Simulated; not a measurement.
# AgI: 6 runs along one coordinate

System: AgI (F-43m, 2 atoms in the cell).
Method: Kohn-Sham DFT of a periodic cell, PBE, built-in PAW, no spin polarisation.

The 6 runs differ only in the geometry, by an even scaling of the cell at fixed fractional positions. The structure derives from an entry of the Crystallography Open Database.

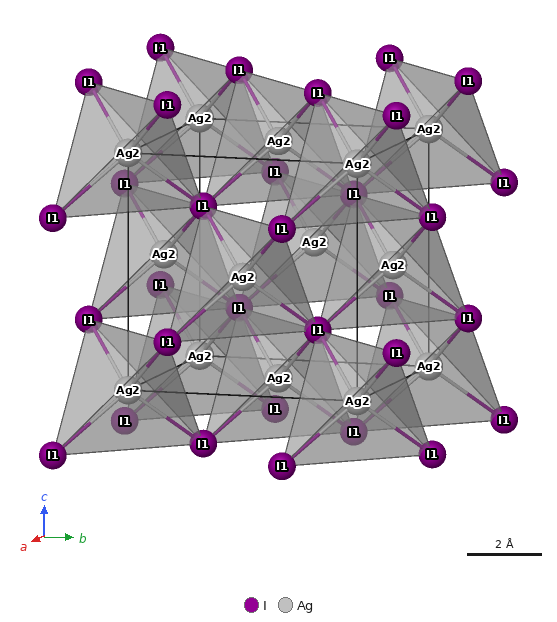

Figure 1. The structure of run 4 (polyhedral view of the cell 4 times as large as that of the calculation, set on its symmetry axes, seen at an oblique angle; polyhedra are completed across the faces of the cell; atoms are numbered from 1 in the order of the input).

**Input of run 4**
```yaml
crystal:
  lattice:
    - [0.0, 3.2579343995, 3.2579343995]
    - [3.2579343995, 0.0, 3.2579343995]
    - [3.2579343995, 3.2579343995, 0.0]
  atoms:
    - { symbol: I, position: [0.75, 0.75, 0.75] }
    - { symbol: Ag, position: [0.0, 0.0, 0.0] }
hamiltonian:
  xc: pbe
  pseudopotentials: { kind: paw }
kpoints:
  mp_grid: { grid: [7, 7, 7] }
scf:
  occupations: { method: fermi_dirac, width: 0.05 }
output:
  forces: true
  stress: true
  eigenvalues: true
```

Command:
```bash
dft run input.yaml --threads 2 --pin off --max-ram 5120MiB --backend cpu --events-out ev --progress --plain --runs-dir out
```

Lattice vectors (Å) and fractional positions of run 4:
```
   0.000000    3.257934    3.257934
   3.257934    0.000000    3.257934
   3.257934    3.257934    0.000000
I   0.750000  0.750000  0.750000
Ag  0.000000  0.000000  0.000000
```

Run 2 differs from it as follows:
```diff
-    - [0.0, 3.2579343995, 3.2579343995]
-    - [3.2579343995, 0.0, 3.2579343995]
-    - [3.2579343995, 3.2579343995, 0.0]
+    - [0.0, 3.1927581514, 3.1927581514]
+    - [3.1927581514, 0.0, 3.1927581514]
+    - [3.1927581514, 3.1927581514, 0.0]
```

**Results, with one run withheld**

```csv
run,volume per atom (Å³),"free energy per atom, from the lowest run given (meV)",pressure (GPa),gap on the mesh (eV)
1,31.868,60.15,4.93,1.34
2,32.546,?,?,?
3,33.224,26.76,3.03,1.34
4,34.580,7.72,1.53,1.34
5,35.258,2.60,0.90,1.34
6,35.936,0.00,0.34,1.34
```

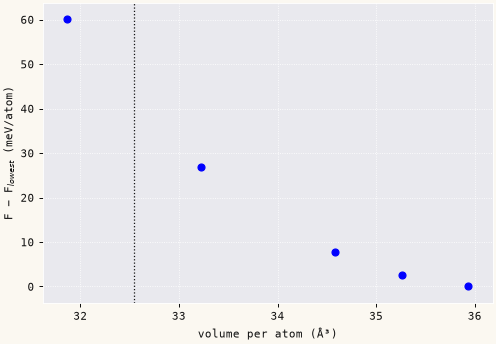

Figure 2. Free energy per atom of the runs given; the dotted line marks run 2.

Estimate the energy of run 2 from the others.

A cubic polynomial in V^(−2/3) (the Birch–Murnaghan form), fitted to the 5 runs given, misses them by under 0.01 meV per atom. With x = V^(−2/3) − 0.09506 Å⁻², it reads F = 12.777 + 6719 x + 8.7421e+05 x² + 5.8099e+06 x³ (meV per atom). At run 2 it gives 41.44 meV per atom, and the run itself gives 41.45. The slope of the fit gives a pressure −dF/dV of 3.93 GPa there, and the run prints 3.93 GPa. The fit has no minimum inside this range.

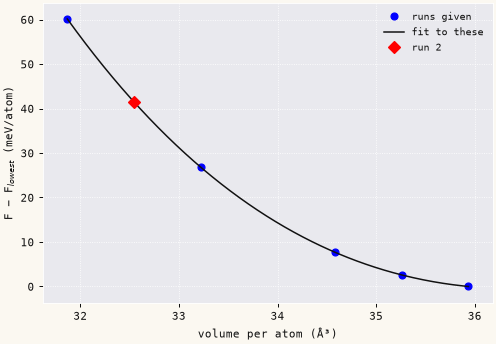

Figure 3. The fit and the withheld run.

**Output, shortened to warnings, some set-up lines, iterations and results (run 2)**
```
Basis set: ecut = 420 eV, 1243 PW (Γ), exchange–correlation on 64×64×64 points (8 copies of the dense FFT grid, shifted against one another)
Symmetry: 24 space group operations
k-points: 20 of 343 (time reversal used)
Initial density: superposition of atomic densities (neutral atoms: chi_scale 0, normalization atom), corrected by the library's trained network
[...]
SCF iter   1: F=—  HF=-15103.923001 eV  |F-HF|=—  |Δ(HF+E_count)|=         —  Δρ=9.16e-4  dr2=9.44e-4  ethr=1.77e-3  ⟨swp⟩=6.4  Hψ=2170  notcnv=0
SCF iter   2: F=—  HF=-15103.923119 eV  |F-HF|=—  |Δ(HF+E_count)|=   1.18e-4  Δρ=7.31e-4  dr2=3.10e-4  ethr=2.62e-6  ⟨swp⟩=3.0  Hψ=907  notcnv=0
SCF iter   3: F=—  HF=-15103.923116 eV  |F-HF|=—  |Δ(HF+E_count)|=   2.77e-6  Δρ=2.40e-4  dr2=3.09e-5  ethr=8.61e-7  ⟨swp⟩=2.0  Hψ=771  notcnv=0
SCF iter   4: F=—  HF=-15103.923149 eV  |F-HF|=—  |Δ(HF+E_count)|=   3.26e-5  Δρ=1.05e-4  dr2=5.43e-6  ethr=8.58e-8  ⟨swp⟩=2.0  Hψ=604  notcnv=0
SCF iter   5: F=—  HF=-15103.923163 eV  |F-HF|=—  |Δ(HF+E_count)|=   1.46e-5  Δρ=2.07e-5  dr2=2.24e-7  ethr=1.51e-8  ⟨swp⟩=2.0  Hψ=620  notcnv=0
SCF iter   6: F=-15103.923164 eV  HF=-15103.923164 eV  |F-HF|=7.17e-9  |Δ(HF+E_count)|=   8.58e-7  Δρ=2.15e-6  dr2=3.79e-9  ethr=2.78e-10  ⟨swp⟩=7.3  Hψ=2040  notcnv=0
SCF 1 converged in 6 iterations: F = -15103.923164 eV  dr2 = 3.79e-9
SCF converged after 6 iterations
Free energy (F): -15103.923164 eV
Harris-Foulkes:  -15103.923164 eV  (|F-HF|=7.17e-9)
Internal energy: -15103.923164 eV  (E = F + TS)
E sigma→0 (E₀):  -15103.923164 eV
Entropy (-TS):   -0.000000 eV (-0.000 meV/atom)
Fermi energy:    8.288065 eV
--- Per-component energies (eV) ---
  E_band       = -759.446221
  E_kinetic    = 717.980035
  E_local      = -5397.952201  (includes V_loc(G=0)·N_el)
  E_nonlocal   = -8.199857
  E_hartree    = 2561.711527
  E_xc         = -312.180680
  E_vxc        = -362.493318  (∫ρ·V_xc dr)
  E_paw        = -8720.965567  (= ΣΔE_a)
  E_vpaw       = -832.208233  (= ΣTr[D̂ρ^β])
  E_aug_tail   = 0.000342  (compensation charges beyond the density's cutoff)
  E_ewald      = -3944.316763
  E_smearing   = -0.000000  (= −TS)
  E_closure    = -0.000000  (closes the sum)
  Σ components = -15103.923164   (vs F -15103.923164, Δ=0.00e0)
--- Forces (eV/Å), atoms counted from 1 ---
  atom   1  I      0.00000000    -0.00000000     0.00000000
  atom   2  Ag    -0.00000000    -0.00000000    -0.00000000
  max |Σ_I F_I| component: 1.85e-17 eV/Å
--- Stress (GPa, compression-positive) ---
        3.925054      -0.000000      -0.000000
       -0.000000       3.925054       0.000000
       -0.000000       0.000000       3.925054
  P = ⅓ Tr σ = 3.9251 GPa (39.251 kbar)
```

Cost: 6 timed runs behind this (PBE single point; inputs of 2 atoms) needed 0.99 to 1.1 s of wall time each (median 1 s), on 2 threads of Intel Xeon Platinum 8488C (Sapphire Rapids). The hosts were shared, so the times are rough. The program was a development build.
